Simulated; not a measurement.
Consider ZrS₂.

```
Zr S
1.0
    -1.78356   -3.12552    0.00000
     3.63000   -0.03630    0.00000
     0.00000    0.00000    5.85000
Zr S
1 2
Direct
  0.00000 0.00000 0.00000
  0.33333 0.66667 0.24920
  0.66667 0.33333 0.75080
```

Space group P-1; changed on purpose from its base cell (strain -0.0200 x Voigt [0, 0, 0, 0, 0, 1], atoms carried along).

Computed with an electronic-structure code, DFT PBEsol, scalar-relativistic, plane waves, PAW.

**What can the converged valence pseudo-density and electron localisation function tell about the bonding?**

Zr–S (2.54 Å): the density is about 0.46 e/Å³ at the midpoint; the ELF peaks at about 0.85 in the valence shell of S, 0.8 Å from its nucleus, and is about 0.40 at the midpoint.

**Does the calculation give a band gap?**

It is gapped, with a Kohn–Sham gap of 0.69 eV at the computed k-points, an upper bound to the gap of this method.

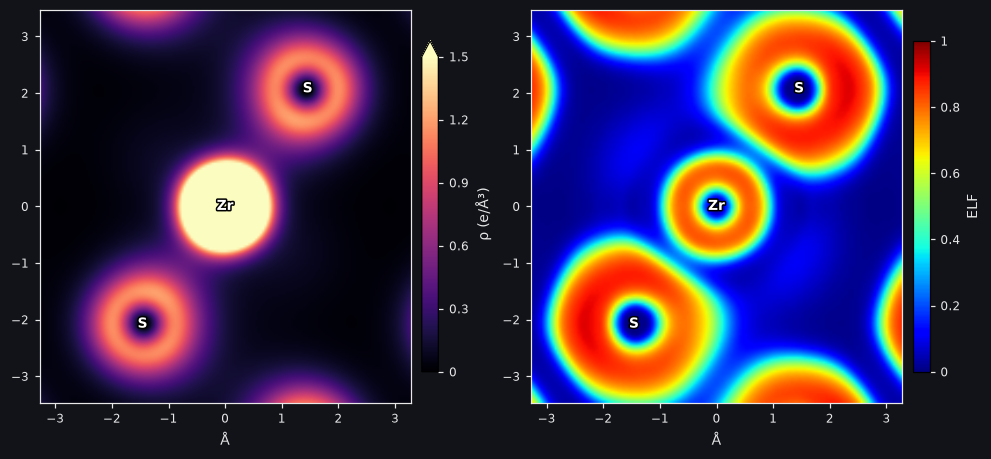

Computed valence pseudo-density and electron localisation function on the (110) plane of the conventional cell, in this order. 

In a PAW calculation such maps are meaningful between the atoms, not at the nuclei.

Time and hardware: the PBEsol single point behind this (3 atoms in its input) took 54 s (wall time) on one thread of Intel Xeon at 2.5 GHz (Skylake/Cascade Lake), with a peak memory of 0.65 GiB. The host was shared with other jobs. The program was a development build.
